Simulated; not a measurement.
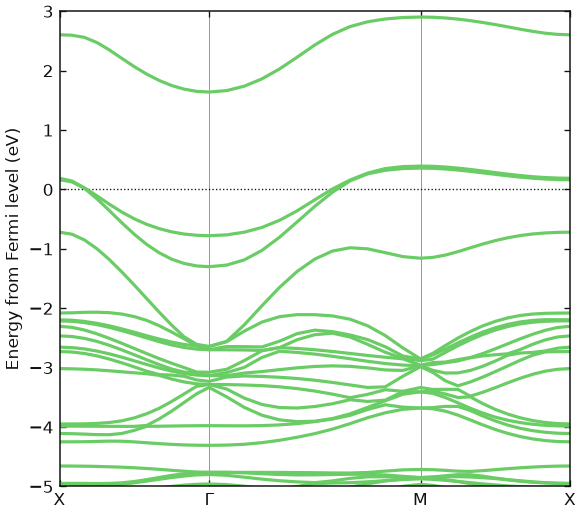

Band structure. Energies are counted from the Fermi level.

**Which system does the plot belong to?**
A. a (100) slab cut from Al$_{3}$Ir (P6_3/mmc), ended by Al₂Ir above and Al below, 24 atoms in the cell; PBE
B. a (001) slab cut from HgF (I4/mmm), ended by Hg planes, 8 atoms in the cell; PBE
C. a (001) slab cut from PtS$_{2}$ (P-3m1), ended by S planes, 6 atoms in the cell; PBEsol+SOC

B. A metal: 2 bands cross the Fermi level along this path. The last band that the electron count would fill rises to 0.36 eV above the Fermi level at M, leaving holes there, and the next band dips to 0.78 eV below it at Γ, holding electrons: an overlap of 1.14 eV. Bands cross the Fermi level on X–Γ and Γ–M, and not on M–X.

Computed with an electronic-structure code: DFT PBE, scalar-relativistic, plane waves, PAW, no spin polarisation, 7×7×1 k mesh, 420 eV cutoff, Gaussian smearing of 0.05 eV.

Spin-orbit coupling is left out, which matters for Hg.

Cost: 3 timed runs behind this (inputs of 6 to 24 atoms) took 83 s to 4.5 min of wall time each, on 2 to 4 threads of Arm Neoverse V1 or Intel Xeon Platinum 8559C (Emerald Rapids). The hosts were shared with other jobs. The program was a development build.
